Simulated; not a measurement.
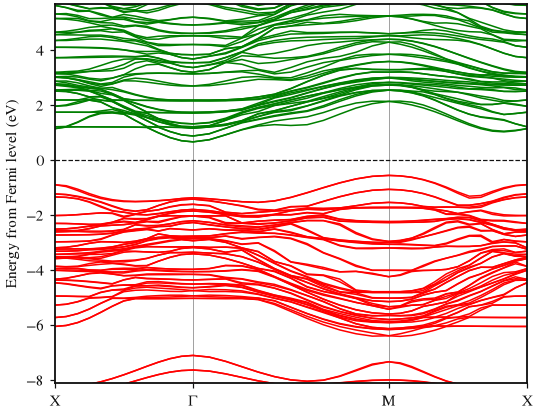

Band structure. Energies are counted from the Fermi level.

**Which of these calculations gave it?**
A. a (001) slab cut from TiPbO3 (P4mm), ended by O above and Ti below, 15 atoms in the cell; PBE+SOC
B. a (211) slab cut from HfN (Fm-3m), ended by HfN planes, 22 atoms in the cell; PBE
C. a (001) slab cut from Hf3N2 (R-3m), ended by Hf planes, 10 atoms in the cell; PBE
D. a (001) slab cut from GePt (Pnma), ended by Ge planes, 16 atoms in the cell; PBE+SOC

A. A semiconductor. The gap along this path is 1.22 eV and indirect, from the valence-band top at M to the conduction-band bottom at Γ; the smallest direct gap is 1.98 eV, between M and X. The top valence band spans 1.0 eV and the lowest conduction band 1.5 eV. The direct gaps are 2.04 eV at Γ, 2.69 eV at M and 2.04 eV at X.

Computed with an electronic-structure code: DFT PBE, spin-orbit coupling, plane waves, PAW, 7×7×1 k mesh, 420 eV cutoff, Gaussian smearing of 0.05 eV.

Time and hardware: 4 timed runs behind this (inputs of 10 to 22 atoms) took 2.5 to 34 min of wall time each, on 2 to 8 threads of various Arm Neoverse processors. The hosts were shared, so the times are rough. The program was a development build.
